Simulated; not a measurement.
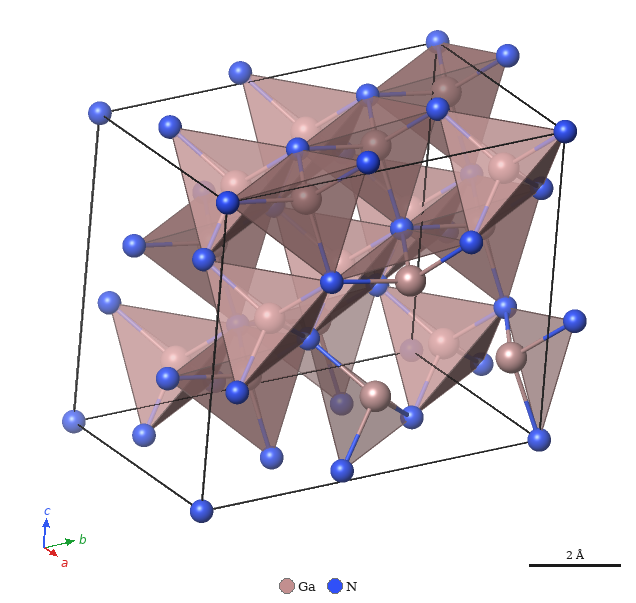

A polyhedral picture of a crystal structure, seen slightly off an axis. The edges of the simulation cell are marked. Some neighbours outside the box are added.

Cell parameters: a = 7.653 Å, b = 7.653 Å, c = 7.653 Å, α = 78.22°, β = 78.22°, γ = 78.22°.

Bond cut-offs: Ga–N up to 2.48 Å (cut-off distances).

The composition is Ga₁₈N₁₇.

### What is the coordination of N?

Four Ga in a tetrahedral arrangement at about 2.0 Å.

### Does the bonding give isolated units, chains, sheets or a framework?

The bonds build a three-dimensional framework.

The structure was taken from a structure listed in the Materials Project, repeated into a supercell with a point defect put in. The atoms were relaxed in a fixed cell with DFT PBE, scalar-relativistic, plane waves, PAW.

Timing: the PBE relaxation behind this (35 atoms in its input) needed 78 s (wall time) on 8 threads of Arm Neoverse V2, with a peak memory of 3.1 GiB. The host was shared with other jobs. The program was a development build.
